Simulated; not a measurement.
**Run report: Pt, optical-spectrum calculation**

The run: optical-spectrum calculation of Pt (1 atom in the cell). Method and program: DFT PBE, scalar-relativistic, plane waves, PAW, no spin polarisation.

The structure derives from an entry of the Crystallography Open Database. It belongs to a series of runs on one base structure; here: independent-particle dielectric function.

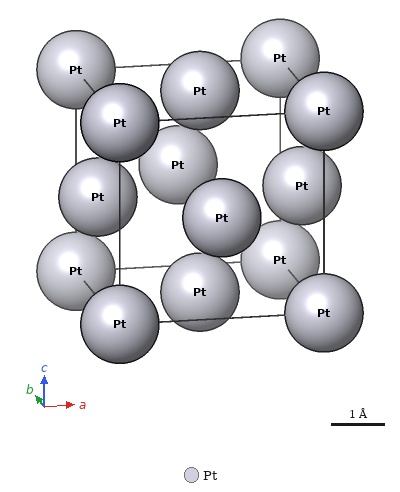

**Figure 1.** The structure (spheres-only view of the cell 4 times as large as that of the calculation, set on its symmetry axes, seen slightly off an axis).

Input file:
```yaml
crystal:
  lattice:
    - [0.0, 1.9871275609, 1.9871275609]
    - [1.9871275609, 0.0, 1.9871275609]
    - [1.9871275609, 1.9871275609, 0.0]
  atoms:
    - { symbol: Pt, position: [0.0, 0.0, 0.0] }
basis:
  ecutwfc: 420
kpoints:
  mp_grid: { grid: [20, 20, 20] }
hamiltonian:
  xc: pbe
scf:
  occupations: { method: fermi_dirac, width: 0.15 }
  n_extra_bands: 12
output:
  eigenvalues: true
  optics: { e_range: [0, 14], sigma: 0.1, nscf_kmesh: { grid: [30, 30, 30] } }
checkpoint:
  read: start.run
  write: ck
  compress: false
  write_wavefunctions: false
  write_every: 100000
```

Launched with:
```bash
dft run input.yaml --threads 1 --pin off --max-ram 3072MiB --backend cpu --events-out ev --progress --plain --runs-dir out
```

Log:
```
Warning: checkpoint.read: basis.xc_grid differs: saved 2, current 1 (points along each axis for each point of the dense box; where the key is left out runs that use forces, runs that use the stress, dielectric runs by a finite field, finite-displacement phonons, runs of phonons.displacement_patterns under a GGA or a meta-GGA, phonons by method: dfpt, dielectric runs by the response, runs on support functions, runs on PAW files under a meta-GGA or a hybrid on one, runs at kind: all_electron or under a hybrid on a GGA, runs under a text's formulas of a gradient, and runs on PAW files that evaluate rPW86 or Becke's exchange or LYP's correlation can take a finer level, which can go by the root key accuracy; a number is taken as typed: the saved number, typed, holds this deck to the state's level, where the deck is accepted there); the SCF iterates at this deck's level from the saved density; a trajectory continued from that state goes on on another energy surface; basis.xc_grid: 2, typed and accepted, keeps it on the saved one
scf.n_extra_bands = 12 over 9 filled bands (N_el = 18.0): the run solves 21 bands
Engine: dft, x86_64-unknown-linux-gnu
Pseudopotentials: kind: paw
Pseudopotential: Pt, paw, valence charge 18, recommended cutoff 420 eV (normal), Pt.paw
Functional definition: PBE
  parameter kappa = 0.804
  parameter beta = 0.06672455060314922
  exchange = pbe_x(kappa = kappa, mu = beta*pi^2/3)
  correlation = pbe_c(beta = beta)
Crystal: 1 atoms, lattice volume = 15.693 Å³
Basis set: ecut = 420 eV, 331 PW (Γ)
Bands: 21, of which v1, the nominal top of the filled ones, is band 9 counted from 1 (8 counted from 0)
Symmetry: 48 space group operations
Space group: Fm-3m (ITA 225), of the structure as read, at distance tolerance 2.5e-5 Å
k-points: 256 of 8000
Non-local potential: Pt, projectors of the file, l = 0: 3, l = 1: 2, l = 2: 2, l = 3: 1
PAW form: soft (Blöchl's): semilocal exchange-correlation on the pseudo side does not see the compensation charge
PAW one-centre angular grid: Pt, 590 points (default); XC on 64 Gauss nodes
Initial density: read from a saved state, or passed on in memory by an earlier SCF of this step, an earlier step, the calling program or the single point that the run made first
Initial wavefunctions: pseudopotential atomic-orbital guess
Functional: x = pbe(κ = 0.804, μ = 0.2195149727645171), c = pbe(β = 0.06672455060314922)
iter 1 solved again at ethr=6.32e-7 eV; its pass at ethr=3.10e-3 eV (dr2=1.14e-4 eV) is discarded
SCF iter   1: F=—  HF=-12523.078506 eV  |F-HF|=—  |Δ(HF+E_count)|=         —  Δρ=1.62e-6  dr2=1.56e-10  ethr=6.32e-7  ⟨swp⟩=2.8  Hψ=37826  notcnv=0
eigensolver tolerance schedule: the retry pair's looser diagonalisation over-reported the residual by 727220.50 of it (diagonalisation noise at an unbounded share of the residual, at the tolerance the schedule requests for it); recorded, not acted on — ethr = c·dr2/N_el stays at c = 1.0e-1
preconditioner: auto → none  [metal: Δε(μ)=0.013 eV  Ē_g=27.141 eV  σ=0.150 eV  W_gap=0.02  n_scr=8 (ndim 8)  ℏωp=29.6 eV  f_vac=0.000  D(μ)=1.62/eV (n_scr^D=14)]
SCF iter   2: F=—  HF=-12523.078506 eV  |F-HF|=—  |Δ(HF+E_count)|=   3.60e-7  Δρ=1.25e-6  dr2=1.63e-10  ethr=1.00e-12  ⟨swp⟩=3.0  Hψ=9489  notcnv=0
SCF iter   3: F=—  HF=-12523.078506 eV  |F-HF|=—  |Δ(HF+E_count)|=  4.55e-11  Δρ=6.53e-7  dr2=3.23e-11  ethr=1.00e-12  ⟨swp⟩=1.0  Hψ=5376  notcnv=0
SCF iter   4: F=-12523.078506 eV  HF=-12523.078506 eV  |F-HF|=1.82e-12  |Δ(HF+E_count)|=  9.09e-12  Δρ=3.95e-7  dr2=9.64e-12  ethr=1.00e-12  ⟨swp⟩=1.6  Hψ=13698  notcnv=0
SCF 1 converged in 4 iterations: F = -12523.078506 eV  dr2 = 9.64e-12
  greatest PAW one-centre occupation: 1.000 electrons in one spin orbital (limit 2), on the Pt atom at site 0 (counted from 0), in its partial waves of l = 0
```

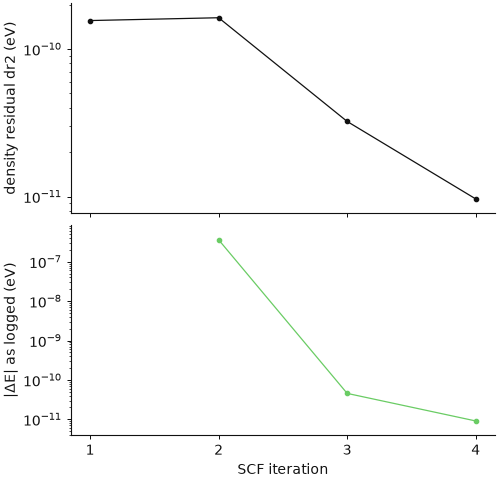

**Figure 2.** Convergence of the self-consistent field: density residual dr2 and size of the energy change against the SCF iteration. The residual falls almost steadily, with no more than small rises.

```
NSCF: frozen V_eff on 752 k-points
Optics k sum: 0 of 752 k-points
Optics k sum: 38 of 752 k-points
Optics k sum: 76 of 752 k-points
Optics k sum: 113 of 752 k-points
Optics k sum: 151 of 752 k-points
Optics k sum: 188 of 752 k-points
Optics k sum: 226 of 752 k-points
Optics k sum: 264 of 752 k-points
Optics k sum: 301 of 752 k-points
Optics k sum: 339 of 752 k-points
Optics k sum: 376 of 752 k-points
Optics k sum: 414 of 752 k-points
Optics k sum: 452 of 752 k-points
Optics k sum: 489 of 752 k-points
Optics k sum: 527 of 752 k-points
Optics k sum: 564 of 752 k-points
Optics k sum: 602 of 752 k-points
Optics k sum: 640 of 752 k-points
Optics k sum: 677 of 752 k-points
Optics k sum: 715 of 752 k-points
Optics k sum: 752 of 752 k-points
Optics k sum: 0 of 752 k-points
Optics k sum: 38 of 752 k-points
Optics k sum: 76 of 752 k-points
Optics k sum: 113 of 752 k-points
Optics k sum: 151 of 752 k-points
Optics k sum: 188 of 752 k-points
Optics k sum: 226 of 752 k-points
Optics k sum: 264 of 752 k-points
Optics k sum: 301 of 752 k-points
Optics k sum: 339 of 752 k-points
Optics k sum: 376 of 752 k-points
Optics k sum: 414 of 752 k-points
Optics k sum: 452 of 752 k-points
Optics k sum: 489 of 752 k-points
Optics k sum: 527 of 752 k-points
Optics k sum: 564 of 752 k-points
Optics k sum: 602 of 752 k-points
Optics k sum: 640 of 752 k-points
Optics k sum: 677 of 752 k-points
Optics k sum: 715 of 752 k-points
Optics k sum: 752 of 752 k-points
Optics k sum: 0 of 752 k-points
Optics k sum: 38 of 752 k-points
Optics k sum: 76 of 752 k-points
Optics k sum: 113 of 752 k-points
Optics k sum: 151 of 752 k-points
Optics k sum: 188 of 752 k-points
Optics k sum: 226 of 752 k-points
Optics k sum: 264 of 752 k-points
Optics k sum: 301 of 752 k-points
Optics k sum: 339 of 752 k-points
Optics k sum: 376 of 752 k-points
Optics k sum: 414 of 752 k-points
Optics k sum: 452 of 752 k-points
Optics k sum: 489 of 752 k-points
Optics k sum: 527 of 752 k-points
Optics k sum: 564 of 752 k-points
Optics k sum: 602 of 752 k-points
Optics k sum: 640 of 752 k-points
Optics k sum: 677 of 752 k-points
Optics k sum: 715 of 752 k-points
Optics k sum: 752 of 752 k-points
SCF converged after 4 iterations
Free energy (F): -12523.078506 eV
Harris-Foulkes:  -12523.078506 eV  (|F-HF|=1.82e-12)
Internal energy: -12522.964505 eV  (E = F + TS)
E sigma→0 (E₀):  -12523.021506 eV
Entropy (-TS):   -0.114001 eV (-114.001 meV/atom)
Fermi energy:    22.218784 eV
--- Per-component energies (eV) ---
  E_band       = -146.672628
  E_kinetic    = 636.944787
  E_local      = -1513.676588  (includes V_loc(G=0)·N_el)
  E_nonlocal   = 199.851545
  E_hartree    = 560.519162
  E_xc         = -261.552383
  E_vxc        = -302.535194  (∫ρ·V_xc dr)
  E_paw        = -9453.904689  (= ΣΔE_a)
  E_vpaw       = -288.295827  (= ΣTr[D̂ρ^β])
  E_aug_tail   = 0.000203  (compensation charges beyond the density's cutoff)
  E_ewald      = -2691.146542
  E_smearing   = -0.114001  (= −TS)
  E_closure    = 0.000000  (closes the sum)
  Σ components = -12523.078506   (vs F -12523.078506, Δ=0.00e0)
--- Band table (eV; the first three rows and the last of 256) ---
  k-point 0: bands = ["-76.1669", "-30.1855", "-30.1855", "-30.1855", "12.3978", "18.6315", "18.6315", "18.6315", "20.6534", "20.6534", "36.9086", "41.6265", "41.6265", "41.6265", "46.7624", "53.1668", "53.1668", "53.1668", "55.4812", "55.4812", "55.4812"]
  k-point 1: bands = ["-76.1662", "-30.1957", "-30.1870", "-30.1870", "12.4953", "18.5891", "18.6700", "18.6700", "20.6322", "20.6322", "37.0549", "41.0760", "41.7698", "41.7698", "47.3563", "51.8693", "52.5893", "52.5893", "55.6775", "55.6775", "56.5797"]
  k-point 2: bands = ["-76.1643", "-30.2252", "-30.1912", "-30.1912", "12.7810", "18.4766", "18.7738", "18.7738", "20.5833", "20.5833", "37.4593", "39.8718", "42.1881", "42.1881", "48.1784", "50.4492", "51.2616", "51.2616", "55.9842", "55.9842", "57.9661"]
  k-point 255: bands = ["-76.1305", "-30.4570", "-30.4570", "-30.3428", "16.8715", "17.9119", "17.9119", "20.3194", "22.6540", "29.0459", "30.2760", "30.2760", "33.8962", "46.2614", "46.2614", "48.6790", "52.5648", "55.4775", "55.4775", "56.9823", "63.7352"]
```

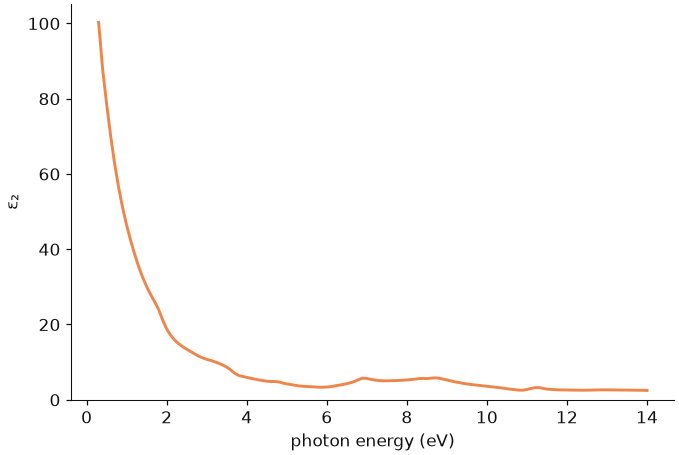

**Figure 3.** Imaginary part of the dielectric function from interband transitions of independent particles (the three axes agree). Its largest value, about 100, is at 0.3 eV.

Results in brief:

- outcome: converged
- space group (tolerance 0.01 Å): Fm-3m (225)
- electrons treated: 18
- free energy: −12523.0785 eV
- Fermi energy: 22.219 eV
- gap on the k-point mesh: none (metallic)
- hardware: 1 thread of Intel Xeon (Sapphire Rapids), 32 GiB of memory available, shared host
- wall time: 55 s
- peak memory: 1.1 GiB

Notes:

Results are sensitive to the k-point mesh. Warnings of the run: the optical spectrum is taken on partly filled bands. Spin–orbit coupling is left out, which matters for Pt.
